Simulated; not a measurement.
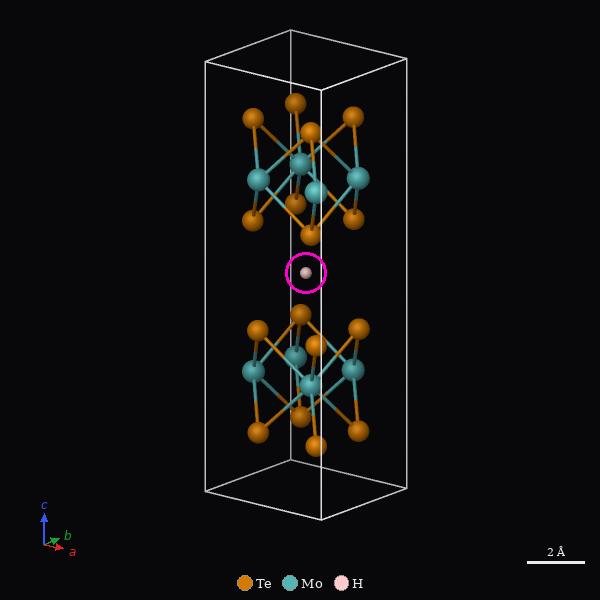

Ball-and-stick representation of a periodic structure, projected slightly off an axis. The wireframe shows the supercell. The host is Te2Mo, in a cell of 24 sites, and the cell carries a charge of -1. A ring marks the defect's site.

Describe the defect.

An interstitial hydrogen atom. It has no bonds drawn to it.

The atoms were relaxed in the host's cell with DFT PBE, scalar-relativistic, plane waves, PAW.

Timing: the PBE relaxation behind this (25 atoms in its input) needed 5.6 min on 4 threads of Intel Xeon Platinum 8375C (Ice Lake), with a peak memory of 3.3 GiB. The machine was shared, and the program was a development build.
